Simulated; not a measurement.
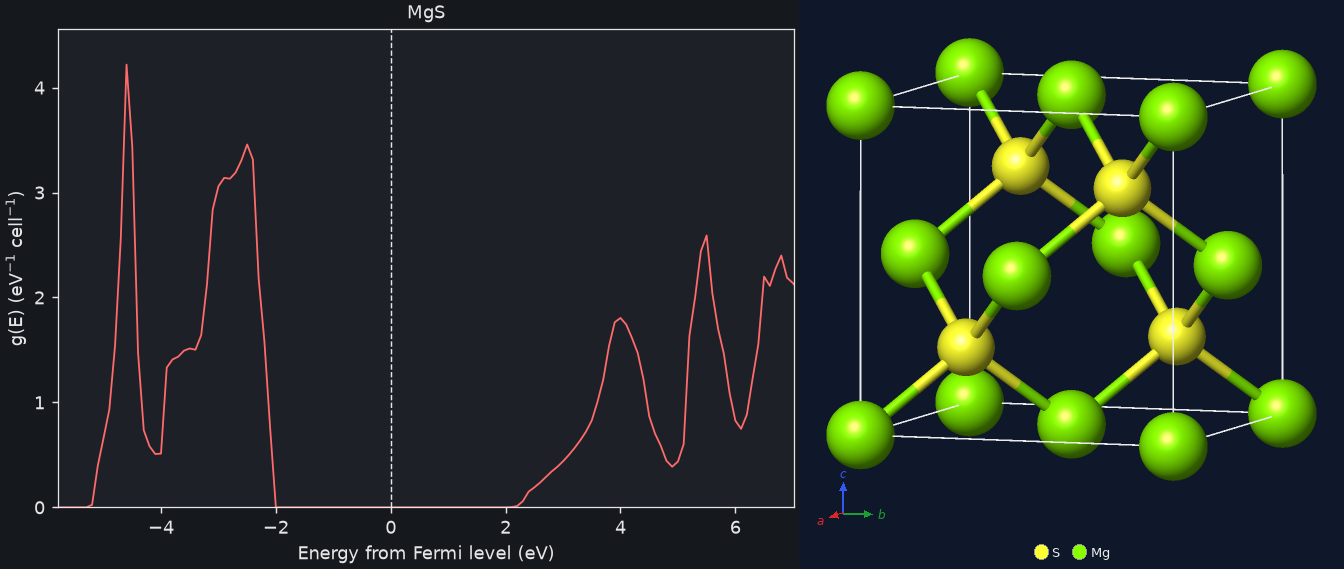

Density of states of zincblende MgS, space group F-43m, 2 atoms in the primitive cell (cubic a = 5.666 Å), beside the structure. Level of theory: r2SCAN+rVV10, built-in PAW, no spin polarisation, no spin-orbit coupling, 8×8×8 k mesh in the self-consistent step, 500 eV cutoff. Energies are counted from the Fermi level.

There is a gap; over the k points computed it is 4.06 eV. Within the window shown, the tallest peak of the filled states lies 2.6 eV under the valence-band top, at about 4.2 states per eV and cell.

The density of states comes from the program's own step for it, whose mesh and broadening can differ from those of the self-consistent step. The PAW data sets were made with another functional. LDA, GGA and most meta-GGA functionals understate gaps. The usual form of MgS is rocksalt.

Cost: the run behind this (2 atoms in its input) needed 8.8 s on one thread of AMD EPYC 7B13 (Zen 3). The host was shared with other jobs. The program was a development build.
